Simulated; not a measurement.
**Geometry relaxation of TaRu**

The run: geometry relaxation of TaRu (P4/mmm, 2 atoms in the cell). Method and program: DFT PBEsol, scalar-relativistic, plane waves, PAW, no spin polarisation.

The structure derives from an entry of the Crystallography Open Database. It belongs to a series of runs on one base structure; here: relaxed at 20 GPa. Figures and captions count atoms from 1; the log counts them from 0 in places.

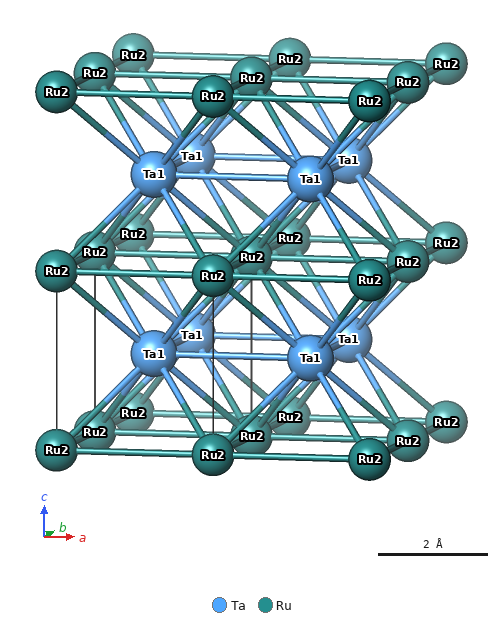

The starting structure (ball-and-stick view of the cell of the calculation, repeated 2 × 2 × 2, seen slightly off an axis; atoms are numbered from 1 in the order of the input). An atom can appear more than once, as a periodic image.

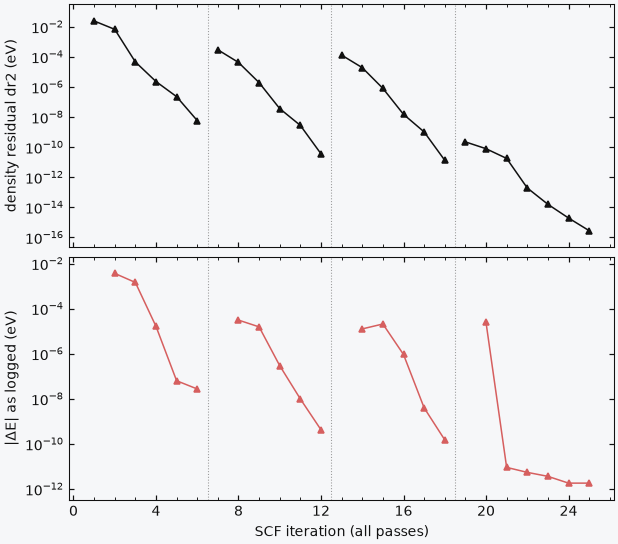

Convergence of the self-consistent field: density residual dr2 and size of the energy change against the SCF iteration. The dotted lines part the SCF passes of the relaxation: geometry steps, rejected trials and re-solves on a re-selected basis. The passes take 6, 6, 6 and 7 iterations.

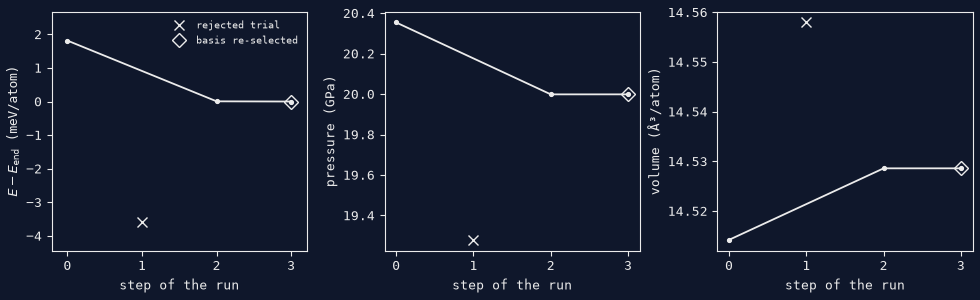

Progress of the relaxation, step by step (the first geometry is step 0 here and step 1 in the log). No atom moves by more than 0.005 Å relative to the cell. The volume changes by +0.1 %, with a = b 2.959 → 2.961 Å (0.0 %), c 3.314 → 3.315 Å (0.0 %). The space group stays P4/mmm (No. 123). After 2 geometry steps the energy has fallen by 1.8 meV per atom. All forces vanish by symmetry, so only the cell relaxes. The pressure goes from 20.35 to 20.00 GPa. The line search rejected the trial step at point 1 (counted from 0) and went back. A last SCF at the same geometry on a re-selected plane-wave basis shifts the energy by next to nothing (0.0 meV per atom). (Atoms are counted from 1 in the order of the input.)

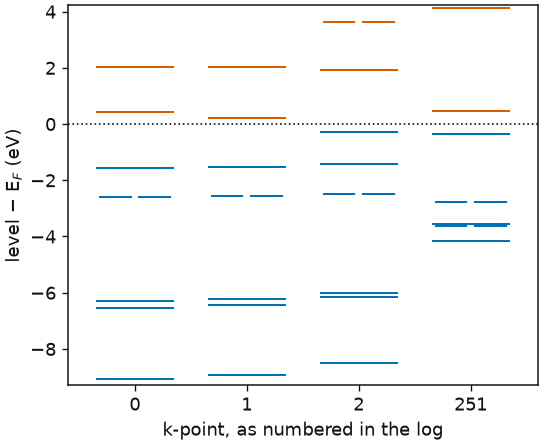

Kohn–Sham levels near the Fermi level (dotted) at the few k-points that the log prints; levels within 0.02 eV of each other stand side by side. The system is metallic on the full mesh.

These pictures come from the run below.

**Input file**
```yaml
crystal:
  lattice:
    - [2.9594248224, 0.0, 0.0]
    - [0.0, 2.9594248224, 0.0]
    - [0.0, 0.0, 3.3144267522]
  atoms:
    - { symbol: Ta, position: [0.5, 0.5, 0.5] }
    - { symbol: Ru, position: [0.0, 0.0, 0.0] }
basis:
  ecutwfc: 420
kpoints:
  mp_grid: { grid: [14, 14, 12] }
hamiltonian:
  xc: pbesol
scf:
  occupations: { method: gaussian, width: 0.1 }
output:
  forces: true
  stress: true
  eigenvalues: true
relax:
  adjacent_minimum: "off"
  f_tol: 0.008
  max_steps: 50
  cell: { stress_tol: 0.08, p_target: 20.0 }
```

Launch command:
```bash
dft run input.yaml --threads 1 --pin off --max-ram 2560MiB --backend cpu --events-out ev --progress --plain --runs-dir out
```

**What the program printed**
```
Engine: dft, x86_64-unknown-linux-gnu
Pseudopotentials: kind: paw
Pseudopotential: Ta, paw, valence charge 13, recommended cutoff 420 eV (normal), Ta.paw
Pseudopotential: Ru, paw, valence charge 16, recommended cutoff 420 eV (normal), Ru.paw
Functional definition: PBEsol
  exchange = pbesol_x
  correlation = pbesol_c
Crystal: 2 atoms, lattice volume = 29.028 Å³
Basis set: ecut = 420 eV, 559 PW (Γ), exchange–correlation on 40×40×48 points (8 copies of the dense FFT grid, shifted against one another)
Bands: 19, of which v1, the nominal top of the filled ones, is band 15 counted from 1 (14 counted from 0)
Symmetry: 16 space group operations
Space group: P4/mmm (ITA 123), of the structure as read, at distance tolerance 3.1e-5 Å
k-points: 252 of 2352
Non-local potential: Ta, projectors of the file, l = 0: 3, l = 1: 2, l = 2: 2, l = 3: 1
Non-local potential: Ru, projectors of the file, l = 0: 3, l = 1: 2, l = 2: 2, l = 3: 1
PAW form: soft (Blöchl's): semilocal exchange-correlation on the pseudo side does not see the compensation charge
PAW frozen core: Ta, regenerated for the run's functional, and the local potential with it (the file was generated under x = pbe(κ = 0.804, μ = 0.2195149727645171), c = pbe(β = 0.06672455060314922))
PAW frozen core: Ru, regenerated for the run's functional, and the local potential with it (the file was generated under x = pbe(κ = 0.804, μ = 0.2195149727645171), c = pbe(β = 0.06672455060314922))
PAW one-centre angular grid: Ta, 590 points (default); XC on 64 Gauss nodes
PAW one-centre angular grid: Ru, 590 points (default); XC on 64 Gauss nodes
Initial density: superposition of atomic densities (neutral atoms: chi_scale 0, normalization atom), corrected by the library's trained network
Initial wavefunctions: pseudopotential atomic-orbital guess
Functional: x = pbesol(κ = 0.804, μ = 0.12345679012345678), c = pbesol(β = 0.046)
SCF iter   1: F=—  HF=-15623.482925 eV  |F-HF|=—  |Δ(HF+E_count)|=         —  Δρ=9.36e-3  dr2=2.44e-2  ethr=1.77e-3  ⟨swp⟩=5.1  Hψ=20961  notcnv=0
preconditioner: auto → none  [metal: Δε(μ)=0.027 eV  Ē_g=6.143 eV  σ=0.100 eV  W_gap=0.15  n_scr=6 (ndim 8)  ℏωp=24.8 eV  f_vac=0.000  D(μ)=1.47/eV (n_scr^D=18)  sad-step TF]
SCF iter   2: F=—  HF=-15623.479279 eV  |F-HF|=—  |Δ(HF+E_count)|=   3.65e-3  Δρ=4.79e-3  dr2=6.75e-3  ethr=8.42e-5  ⟨swp⟩=1.9  Hψ=8200  notcnv=0
SCF iter   3: F=—  HF=-15623.477830 eV  |F-HF|=—  |Δ(HF+E_count)|=   1.45e-3  Δρ=3.99e-4  dr2=4.61e-5  ethr=2.33e-5  ⟨swp⟩=2.1  Hψ=6412  notcnv=0
SCF iter   4: F=—  HF=-15623.477846 eV  |F-HF|=—  |Δ(HF+E_count)|=   1.64e-5  Δρ=9.23e-5  dr2=2.30e-6  ethr=1.59e-7  ⟨swp⟩=2.2  Hψ=7510  notcnv=0
SCF iter   5: F=—  HF=-15623.477846 eV  |F-HF|=—  |Δ(HF+E_count)|=   6.33e-8  Δρ=3.07e-5  dr2=2.27e-7  ethr=7.92e-9  ⟨swp⟩=2.4  Hψ=8402  notcnv=0
SCF iter   6: F=-15623.477846 eV  HF=-15623.477846 eV  |F-HF|=3.93e-9  |Δ(HF+E_count)|=   2.73e-8  Δρ=4.80e-6  dr2=5.85e-9  ethr=3.45e-10  ⟨swp⟩=5.1  Hψ=18327  notcnv=0
SCF 1 converged in 6 iterations: F = -15623.477846 eV  dr2 = 5.85e-9
  greatest PAW one-centre occupation: 1.000 electrons in one spin orbital (limit 2), on the Ta atom at site 0 (counted from 0), in its partial waves of l = 0
relax step   1: F+E_penalty+E_count = -15623.47784599 eV  Δ(F+E_penalty+E_count) = +0.000e0 eV  max|allowed force component| = 1.262e-29 eV/Å  Δτ_max = 0.0000 Å  P = +20.354 GPa  Ω = 29.028 Å³  (6 SCF iters, dr2 threshold 1.00e-7 eV, accepted)
Crystal: 2 atoms, lattice volume = 29.116 Å³
Initial density: handed on by an earlier stage of this run
Initial wavefunctions: those handed on with the density
iter 1 solved again at ethr=1.01e-6 eV; its pass at ethr=3.10e-3 eV (dr2=2.92e-4 eV) is discarded
SCF iter   1: F=—  HF=-15623.488645 eV  |F-HF|=—  |Δ(HF+E_count)|=         —  Δρ=7.38e-4  dr2=2.96e-4  ethr=1.01e-6  ⟨swp⟩=2.9  Hψ=24474  notcnv=0
preconditioner: auto → none  [metal: Δε(μ)=0.012 eV  Ē_g=6.115 eV  σ=0.100 eV  W_gap=0.07  n_scr=6 (ndim 8)  ℏωp=24.8 eV  f_vac=0.000  D(μ)=1.34/eV (n_scr^D=14)]
SCF iter   2: F=—  HF=-15623.488614 eV  |F-HF|=—  |Δ(HF+E_count)|=   3.10e-5  Δρ=2.76e-4  dr2=4.27e-5  ethr=1.01e-6  ⟨swp⟩=1.0  Hψ=4795  notcnv=0
SCF iter   3: F=—  HF=-15623.488629 eV  |F-HF|=—  |Δ(HF+E_count)|=   1.55e-5  Δρ=6.85e-5  dr2=1.94e-6  ethr=1.47e-7  ⟨swp⟩=1.1  Hψ=4822  notcnv=0
iter 4 did not close the SCF: its close was put off for the readings that it lacked (scf_convergence_deferred on its scf_iter line)
SCF iter   4: F=-15623.488629 eV  HF=-15623.488629 eV  |F-HF|=2.16e-8  |Δ(HF+E_count)|=   2.94e-7  Δρ=1.33e-5  dr2=3.63e-8  ethr=6.68e-9  ⟨swp⟩=2.3  Hψ=6796  notcnv=0
iter 5 did not close the SCF: its close was put off for the readings that it lacked (scf_convergence_deferred on its scf_iter line)
SCF iter   5: F=-15623.488629 eV  HF=-15623.488629 eV  |F-HF|=2.17e-9  |Δ(HF+E_count)|=   9.84e-9  Δρ=3.03e-6  dr2=2.78e-9  ethr=1.25e-10  ⟨swp⟩=2.0  Hψ=8266  notcnv=0
SCF iter   6: F=-15623.488629 eV  HF=-15623.488629 eV  |F-HF|=2.18e-11  |Δ(HF+E_count)|=  4.22e-10  Δρ=4.67e-7  dr2=3.61e-11  ethr=9.59e-12  ⟨swp⟩=1.4  Hψ=12287  notcnv=0
SCF 2 converged in 6 iterations: F = -15623.488629 eV  dr2 = 3.61e-11
relax step   2: F+E_penalty+E_count = -15623.48862919 eV  Δ(F+E_penalty+E_count) = -1.078e-2 eV  max|allowed force component| = 1.972e-31 eV/Å  Δτ_max = 0.0000 Å  P = +19.279 GPa  Ω = 29.116 Å³  energy of the carried Pulay correction = -3.554e-5 eV  (6 SCF iters, dr2 threshold 2.00e-7 eV, rejected (line search))
Crystal: 2 atoms, lattice volume = 29.057 Å³
iter 1 solved again at ethr=4.55e-7 eV; its pass at ethr=3.10e-3 eV (dr2=1.32e-4 eV) is discarded
SCF iter   1: F=—  HF=-15623.481454 eV  |F-HF|=—  |Δ(HF+E_count)|=         —  Δρ=4.92e-4  dr2=1.31e-4  ethr=4.55e-7  ⟨swp⟩=2.9  Hψ=24484  notcnv=0
preconditioner: auto → none  [metal: Δε(μ)=0.011 eV  Ē_g=6.124 eV  σ=0.100 eV  W_gap=0.06  n_scr=6 (ndim 8)  ℏωp=24.8 eV  f_vac=0.000  D(μ)=1.35/eV (n_scr^D=14)]
SCF iter   2: F=—  HF=-15623.481441 eV  |F-HF|=—  |Δ(HF+E_count)|=   1.26e-5  Δρ=1.85e-4  dr2=1.92e-5  ethr=4.53e-7  ⟨swp⟩=1.0  Hψ=4793  notcnv=0
SCF iter   3: F=—  HF=-15623.481462 eV  |F-HF|=—  |Δ(HF+E_count)|=   2.08e-5  Δρ=4.45e-5  dr2=8.07e-7  ethr=6.63e-8  ⟨swp⟩=1.1  Hψ=4820  notcnv=0
SCF iter   4: F=—  HF=-15623.481461 eV  |F-HF|=—  |Δ(HF+E_count)|=   9.25e-7  Δρ=8.73e-6  dr2=1.52e-8  ethr=2.78e-9  ⟨swp⟩=2.4  Hψ=7129  notcnv=0
SCF iter   5: F=—  HF=-15623.481461 eV  |F-HF|=—  |Δ(HF+E_count)|=   3.98e-9  Δρ=1.87e-6  dr2=1.03e-9  ethr=5.23e-11  ⟨swp⟩=2.0  Hψ=7856  notcnv=0
SCF iter   6: F=-15623.481461 eV  HF=-15623.481461 eV  |F-HF|=1.64e-11  |Δ(HF+E_count)|=  1.51e-10  Δρ=2.80e-7  dr2=1.34e-11  ethr=1.00e-12  ⟨swp⟩=3.4  Hψ=19356  notcnv=0
SCF 3 converged in 6 iterations: F = -15623.481461 eV  dr2 = 1.34e-11
relax step   3: F+E_penalty+E_count = -15623.48146135 eV  Δ(F+E_penalty+E_count) = -3.615e-3 eV  max|allowed force component| = 1.578e-30 eV/Å  Δτ_max = 0.0000 Å  P = +19.999 GPa  Ω = 29.057 Å³  energy of the carried Pulay correction = -1.169e-5 eV  (6 SCF iters, accepted)
Initial wavefunctions: pseudopotential atomic-orbital guess (no wavefunctions were taken with the density)
iter 1 solved again at ethr=2.78e-8 eV; its pass at ethr=3.10e-3 eV (dr2=8.06e-6 eV) is discarded
SCF iter   1: F=—  HF=-15623.481447 eV  |F-HF|=—  |Δ(HF+E_count)|=         —  Δρ=1.86e-6  dr2=2.24e-10  ethr=2.78e-8  ⟨swp⟩=3.4  Hψ=35031  notcnv=0
eigensolver tolerance schedule: the retry pair's looser diagonalisation over-reported the residual by 36017.97 of it (diagonalisation noise at 0.48 of the residual, at the tolerance the schedule requests for it); recorded, not acted on — ethr = c·dr2/N_el stays at c = 1.0e-1
preconditioner: auto → none  [metal: Δε(μ)=0.012 eV  Ē_g=6.126 eV  σ=0.100 eV  W_gap=0.07  n_scr=6 (ndim 8)  ℏωp=24.8 eV  f_vac=0.000  D(μ)=1.34/eV (n_scr^D=14)]
SCF iter   2: F=—  HF=-15623.481472 eV  |F-HF|=—  |Δ(HF+E_count)|=   2.45e-5  Δρ=1.28e-6  dr2=7.89e-11  ethr=1.00e-12  ⟨swp⟩=3.3  Hψ=12296  notcnv=0
iter 3 did not close the SCF: its close was put off for the readings that it lacked (scf_convergence_deferred on its scf_iter line)
SCF iter   3: F=-15623.481472 eV  HF=-15623.481472 eV  |F-HF|=1.82e-12  |Δ(HF+E_count)|=  9.09e-12  Δρ=6.58e-7  dr2=1.78e-11  ethr=1.00e-12  ⟨swp⟩=1.0  Hψ=4788  notcnv=0
iter 4 did not close the SCF: its close was put off for the readings that it lacked (scf_convergence_deferred on its scf_iter line)
SCF iter   4: F=-15623.481472 eV  HF=-15623.481472 eV  |F-HF|=3.64e-12  |Δ(HF+E_count)|=  5.46e-12  Δρ=3.27e-8  dr2=1.94e-13  ethr=1.00e-12  ⟨swp⟩=1.0  Hψ=4788  notcnv=0
iter 5 did not close the SCF: its close was put off for the readings that it lacked (scf_convergence_deferred on its scf_iter line)
SCF iter   5: F=-15623.481472 eV  HF=-15623.481472 eV  |F-HF|=3.64e-12  |Δ(HF+E_count)|=  3.64e-12  Δρ=1.10e-8  dr2=1.59e-14  ethr=1.00e-12  ⟨swp⟩=1.0  Hψ=4788  notcnv=0
iter 6 did not close the SCF: its close was put off for the readings that it lacked (scf_convergence_deferred on its scf_iter line)
SCF iter   6: F=-15623.481472 eV  HF=-15623.481472 eV  |F-HF|=5.46e-12  |Δ(HF+E_count)|=  1.82e-12  Δρ=3.82e-9  dr2=1.95e-15  ethr=1.00e-12  ⟨swp⟩=1.0  Hψ=4788  notcnv=0
SCF iter   7: F=-15623.481472 eV  HF=-15623.481472 eV  |F-HF|=7.28e-12  |Δ(HF+E_count)|=  1.82e-12  Δρ=1.56e-9  dr2=2.81e-16  ethr=1.00e-12  ⟨swp⟩=1.7  Hψ=10892  notcnv=0
SCF 4 converged in 7 iterations: F = -15623.481472 eV  dr2 = 2.81e-16
relax step   4: F+E_penalty+E_count = -15623.48147191 eV  Δ(F+E_penalty+E_count) = -1.056e-5 eV  max|allowed force component| = 0.000e0 eV/Å  Δτ_max = 0.0000 Å  P = +19.999 GPa  Ω = 29.057 Å³  stress off target by 3.42e-3 GPa  SCF on the basis re-selected at this cell (its energy is not comparable with the rows above)  (7 SCF iters)
basis re-selected at this cell: Δ(F+E_penalty+E_count) = -1.056e-5 eV, ΔP = +0.000 GPa vs the last step (what re-selecting the basis moved, of the pressure what is left beyond the Pulay correction that the steps carried, after the strain that the cell walked since its last selection, with what the two solves' SCF thresholds leave and, on support functions, any second-order correction that the steps lacked; it is no measure of the basis error at this ecutwfc). This SCF's stress stands 3.42e-3 GPa from its target on what of the cell is left free (relax.cell.stress_tol is 8.00e-2 GPa) and its largest allowed force component is 0.00e0 eV/Å (relax.f_tol is 8.00e-3 eV/Å): within both
SCF converged after 7 iterations
Free energy (F): -15623.481472 eV
Harris-Foulkes:  -15623.481472 eV  (|F-HF|=7.28e-12)
Internal energy: -15623.474758 eV  (E = F + TS)
E sigma→0 (E₀):  -15623.478115 eV
Entropy (-TS):   -0.006714 eV (-3.357 meV/atom)
Fermi energy:    23.409008 eV
--- Per-component energies (eV) ---
  E_band       = -116.400311
  E_kinetic    = 887.575635
  E_local      = -1793.895955  (includes V_loc(G=0)·N_el)
  E_nonlocal   = 363.386869
  E_hartree    = 605.788219
  E_xc         = -409.234405
  E_vxc        = -446.122158  (∫ρ·V_xc dr)
  E_paw        = -11672.955462  (= ΣΔE_a)
  E_vpaw       = -338.921079  (= ΣTr[D̂ρ^β])
  E_aug_tail   = -0.000060  (compensation charges beyond the density's cutoff)
  E_ewald      = -3604.606542
  E_core_change = 0.466942  (= ΣΔE_core)
  E_smearing   = -0.006714  (= −TS)
  E_closure    = 0.000000  (closes the sum)
  Σ components = -15623.481472   (vs F -15623.481472, Δ=0.00e0)
--- Forces (eV/Å), atoms counted from 1 ---
  atom   1  Ta     0.00000000     0.00000000     0.00000000
  atom   2  Ru     0.00000000     0.00000000     0.00000000
  max |Σ_I F_I| component: 0.00e0 eV/Å
--- Stress (GPa, compression-positive) ---
       19.999796       0.000000       0.000000
        0.000000      19.999796       0.000000
        0.000000       0.000000      19.996577
  P = ⅓ Tr σ = 19.9987 GPa (199.987 kbar)
--- Band table (eV; the first three rows and the last of 252) ---
  k-point 0: bands = ["-49.5286", "-44.7115", "-19.5953", "-19.5076", "-19.5076", "-11.1820", "-10.9950", "-10.9950", "14.3307", "16.8538", "17.1276", "20.8032", "20.8032", "21.8443", "23.8194", "25.4501", "28.2859", "28.4308", "28.4308"]
  k-point 1: bands = ["-49.5280", "-44.7116", "-19.5978", "-19.5065", "-19.5065", "-11.2007", "-10.9964", "-10.9964", "14.4777", "16.9615", "17.1995", "20.8298", "20.8298", "21.8849", "23.6337", "25.4263", "27.9880", "27.9880", "28.1938"]
  k-point 2: bands = ["-49.5265", "-44.7118", "-19.6048", "-19.5034", "-19.5034", "-11.2517", "-11.0005", "-11.0005", "14.9044", "17.2638", "17.4130", "20.9112", "20.9112", "22.0008", "23.1258", "25.3203", "27.0466", "27.0466", "27.9403"]
  k-point 251: bands = ["-49.4830", "-44.6433", "-19.6963", "-19.6963", "-19.5961", "-11.5639", "-11.5639", "-11.3282", "19.2388", "19.7912", "19.7912", "19.8330", "20.6468", "20.6468", "23.0616", "23.8827", "27.5197", "29.2624", "31.7624"]
--- Relaxed structure (3 steps of the walk, 2 accepted, 1 SCFs on fresh bases) ---
  F+E_penalty+E_count = -15623.48147191 eV   max|allowed force component| = 0.000e0 eV/Å   (the final SCF, on the basis selected at the relaxed cell)
  cell:  # Å, volume = 29.0572 Å³
    - [2.960545366622139, -9.272783473470404e-35, 0.0]
    - [0.0, 2.960545366622139, 0.0]
    - [0.0, 0.0, 3.3152040164166885]
  atoms:
    - { symbol: Ta, position: [0.5, 0.5, 0.5] }
    - { symbol: Ru, position: [-5.560851144772781e-38, -7.944073063961116e-39, 0.0] }
```

**Trajectory as extended XYZ (Å, eV, eV/Å), 4 frames, from step=1 to step=4**
```
2
Lattice="2.9594 0.0000 0.0000 0.0000 2.9594 0.0000 0.0000 0.0000 3.3144" Properties=species:S:1:pos:R:3:forces:R:3 step=1 energy=-15623.47785 pressure_GPa=20.35
Ta    1.4797    1.4797    1.6572    0.0000   0.0000   0.0000
Ru    0.0000    0.0000    0.0000    0.0000   0.0000   0.0000
2
Lattice="2.9630 0.0000 0.0000 0.0000 2.9630 0.0000 0.0000 0.0000 3.3165" Properties=species:S:1:pos:R:3:forces:R:3 step=2 energy=-15623.48863 pressure_GPa=19.28 accepted=F
Ta    1.4815    1.4815    1.6582    0.0000   0.0000   0.0000
Ru    0.0000    0.0000    0.0000    0.0000   0.0000   0.0000
2
Lattice="2.9605 0.0000 0.0000 0.0000 2.9605 0.0000 0.0000 0.0000 3.3152" Properties=species:S:1:pos:R:3:forces:R:3 step=3 energy=-15623.48146 pressure_GPa=20.00
Ta    1.4803    1.4803    1.6576    0.0000   0.0000   0.0000
Ru    0.0000    0.0000    0.0000    0.0000   0.0000   0.0000
2
Lattice="2.9605 0.0000 0.0000 0.0000 2.9605 0.0000 0.0000 0.0000 3.3152" Properties=species:S:1:pos:R:3:forces:R:3 step=4 energy=-15623.48147 pressure_GPa=20.00
Ta    1.4803    1.4803    1.6576    0.0000   0.0000   0.0000
Ru    0.0000    0.0000    0.0000    0.0000   0.0000   0.0000
```

**Key numbers**

| quantity | value |
| --- | --- |
| outcome | converged |
| space group (tolerance 0.01 Å) | P4/mmm (123) |
| electrons treated | 29 |
| free energy | −15623.4815 eV |
| Fermi energy | 23.409 eV |
| gap on the k-point mesh | none (metallic) |
| pressure | 20.00 GPa |
| final volume | 29.06 Å³ |
| largest force (length of the vector) at the end | under 0.001 eV/Å |
| final cell | a = 2.961 Å, b = 2.961 Å, c = 3.315 Å, α = 90.00°, β = 90.00°, γ = 90.00° |
| hardware | 1 thread of AMD EPYC (Zen 5), 64 GiB of memory available, shared host |
| wall time | 11 s |
| peak memory | 0.49 GiB |

Spin–orbit coupling is left out, which matters for Ta. The cell was relaxed to the target pressure of the input; what is minimised is then the enthalpy E + pV.
